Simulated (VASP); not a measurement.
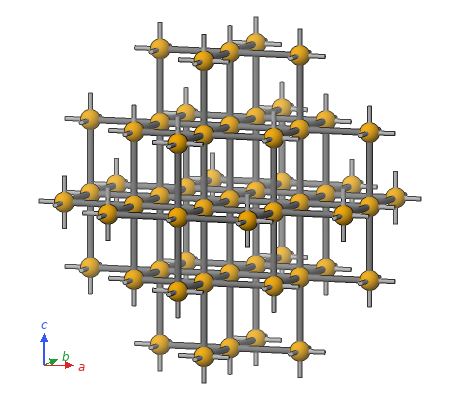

The net above was derived from one of the structures below (computed or model cells, partly hypothetical) by pruning terminal atoms and folding two-connected atoms into edges (only the bonds listed count; of a layer or chain structure one layer or chain is shown).

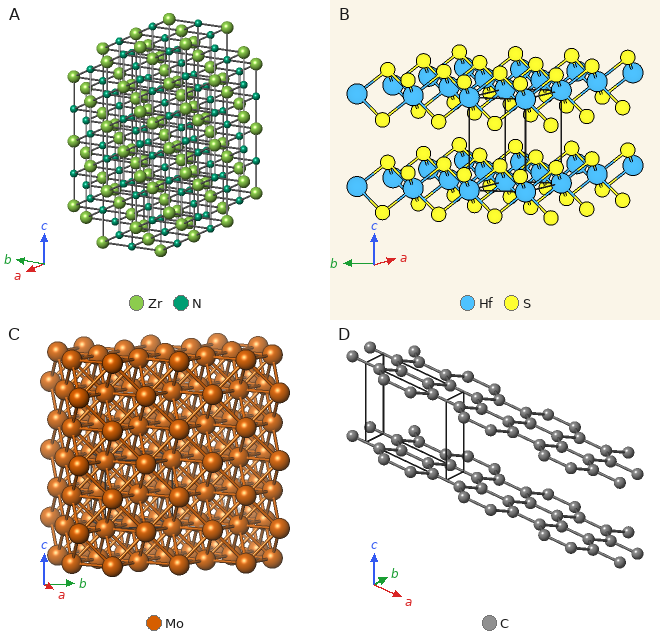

A: ZrN (bonds: N–Zr below 2.6 Å)
B: HfS2 (bonds: Hf–S below 2.9 Å)
C: Mo (bonds: Mo–Mo below 3.2 Å)
D: C (bonds: C–C below 1.6 Å)
All are geometries used in or obtained from electronic-structure calculations.

Which structure gives this net?

Answer. A, ZrN: a uninodal 6-connected, three-periodic net; Zr and N are 6-connected nodes. It is the pcu net, known from NaCl, ReO3 and the B-X framework of perovskite. The others give a binodal (3,6)-connected, two-periodic (layers) net (B), a uninodal 12-connected, three-periodic net (C) and a uninodal 3-connected, two-periodic (layers) net (D).

Cost: 4 timed runs behind this needed 6 to 45 s of wall time each, on one MPI rank of Intel Xeon Platinum 8488C (Sapphire Rapids) or Intel Xeon Platinum 8559C (Emerald Rapids). Launch command: `mpirun -np 1 vasp_std > vasp.out`. The hosts were shared with other jobs.
